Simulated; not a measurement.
```
Lu Ti O
1.0
    -1.89960   -5.69880    4.84887
    -5.69880    1.89960   -4.84887
     5.69880   -1.89960   -4.84887
Lu Ti O
1 9 20
Cartesian
  -1.8996 -1.8996 -4.8489
  -5.6861 1.8654 -4.8316
  1.9338 -1.8869 -4.8661
  -3.8118 -3.7650 0.0172
  -0.0342 -3.8119 -0.0172
  1.8832 -3.7748 -2.4577
  -1.8752 0.0163 -2.3911
  0.0164 -1.9240 -7.3066
  0.0000 -5.6988 2.4244
  -1.9240 -3.8155 -2.3912
  1.7673 -3.6979 -0.5315
  3.8126 -1.9144 -5.2409
  0.1323 -2.0009 -5.3803
  -5.6988 -3.7992 -0.3873
  -1.9130 -3.7844 -0.3920
  -1.8996 -1.8996 -2.6369
  0.0390 -0.0641 -7.6014
  1.8387 -1.8684 -2.8768
  1.8606 -5.6347 -2.7526
  -5.6378 -1.9308 -2.8768
  1.9143 -3.7858 -4.4568
  -1.7983 0.1323 -4.3174
  -0.0148 -1.9130 0.3920
  0.0000 -5.6988 0.3873
  -2.0009 -3.9315 -4.3174
  -3.8303 -3.8601 -1.9721
  3.7992 -3.7992 -2.2120
  -0.0641 -3.8382 -2.0963
  -3.7351 0.0390 -2.0963
  -1.8684 -5.6379 2.8768
```

Spin-polarised.

Theory: DFT PBE, scalar-relativistic, plane waves, PAW.

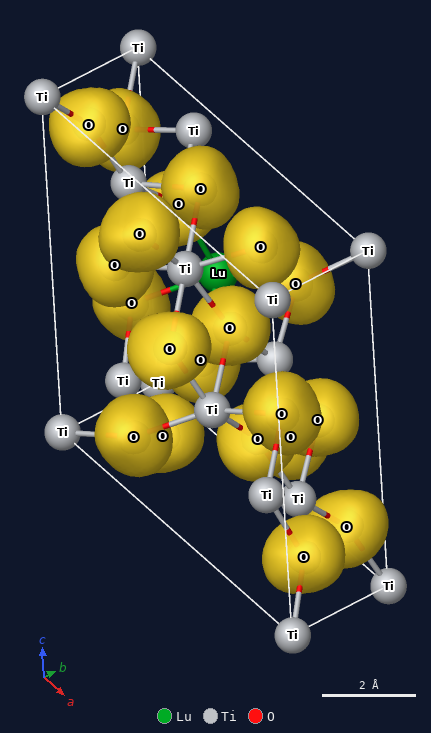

LuTi9O20 (cell with a defect). Isosurface of the ELF at 0.7 (yellow), seen slightly off an axis. Only the valence region is drawn (cores and ρ < 0.01 e/Å³ removed). Sticks mark near contacts.

In a PAW calculation such maps are meaningful between the atoms, not at the nuclei.

> What do the ELF domains correspond to?

At this value the surface marks out 20 regions wrapped around O (the valence shell of each), counted in one cell of 30 atoms. Any copies at cell faces, edges or corners count once. Profiles from the grid: Ti–O (1.88 Å): the ELF peaks at about 0.85 in the valence shell of O, 0.6 Å from its nucleus, and is about 0.25 at the midpoint (no shared electron pair shows on this line). Lu–O (2.10 Å): the ELF peaks at about 0.85 in the valence shell of O, 0.6 Å from its nucleus, and drops to about 0.15 between the two atoms: no shared electron pair shows on this line.

> Metal or insulator at this level of theory?

It has no gap at the Fermi level in this calculation.

The PBE relaxation behind this (30 atoms in its input) took 2.7 min of wall time on 8 threads of Arm Neoverse V1, with a peak memory of 1.8 GiB. Launch command: `dft run input.yaml --threads 8 --pin off --max-ram 16384MiB --backend cpu --events-out ev --progress --plain --runs-dir out`. The host was shared, so the time is rough. The program was a development build.
